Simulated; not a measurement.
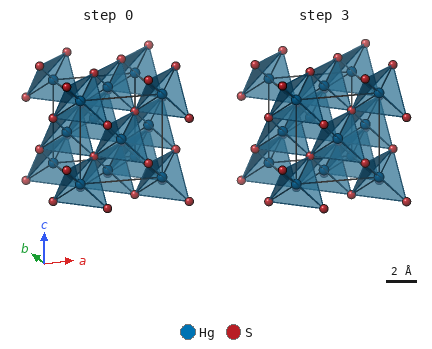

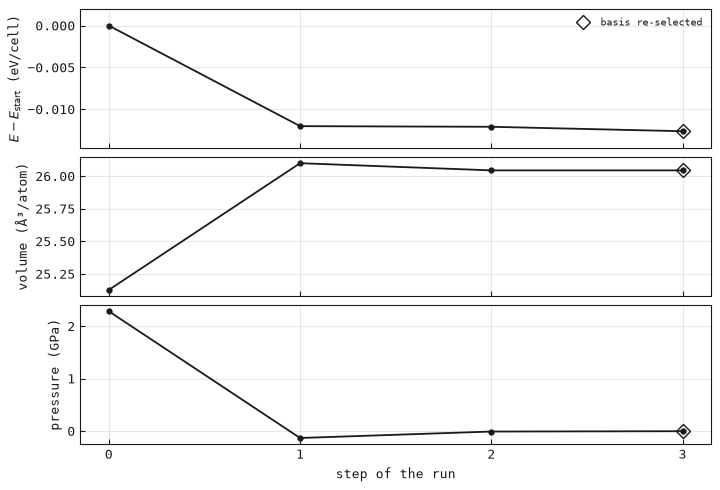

First and last geometry of a relaxation of a crystal of HgS (set up in F-43m), with the history of the run. The picture is a polyhedral view of the conventional cell (4 times the calculation's cell), seen slightly off an axis. Lengths and directions refer to the drawn axes.

These are results of DFT r2SCAN, scalar-relativistic, plane waves, PAW, not measurements. Settings: plane-wave cutoff 500 eV; k-point mesh 12 × 12 × 12; occupations gaussian; smearing width 0.1 eV; no spin polarisation; cell and atoms relaxed; force threshold 0.005 eV/Å; at most 80 steps.

Did the run converge, and what did it change?

It converged. The atoms keep their places relative to the cell (all moves are under 0.005 Å). The drawn cell changes as follows: a = b = c 5.858 → 5.928 Å (+1.2 %); the volume changes by +3.6 %. Near-neighbour distances that change, for instance: Hg–S 2.537 → 2.567 Å. The space group stays F-43m (No. 216). The energy falls by 12.6 meV per cell of the calculation in 2 accepted moves (3 points after the start). All forces vanish by symmetry, so only the cell relaxes. Pressure: 2.28 GPa at the start and 0.00 GPa at the end. At 1 point the geometry stayed and the basis and grid were re-selected for the new cell (energy shift of 0.5 meV per cell of the calculation at most each time).

| step | E − E(0), meV/atom | pressure, GPa | volume, Å³/atom | note |
| --- | --- | --- | --- | --- |
| 0 | 0.00 | 2.28 | 25.128 |  |
| 1 | -6.00 | -0.13 | 26.100 |  |
| 2 | -6.04 | -0.01 | 26.045 |  |
| 3 | -6.31 | 0.00 | 26.045 | same geometry, new basis |

Time and hardware: a run of the r2SCAN cell relaxation behind this (2 atoms in its input) took 25 s of wall time on 2 threads of Intel Xeon 6975P-C (Granite Rapids), with a peak memory of 0.58 GiB. The command was `dft run input.yaml --threads 2 --pin off --max-ram 5120MiB --backend cpu --events-out ev --progress --plain --runs-dir out`. The host was shared with other jobs. The program was a development build.
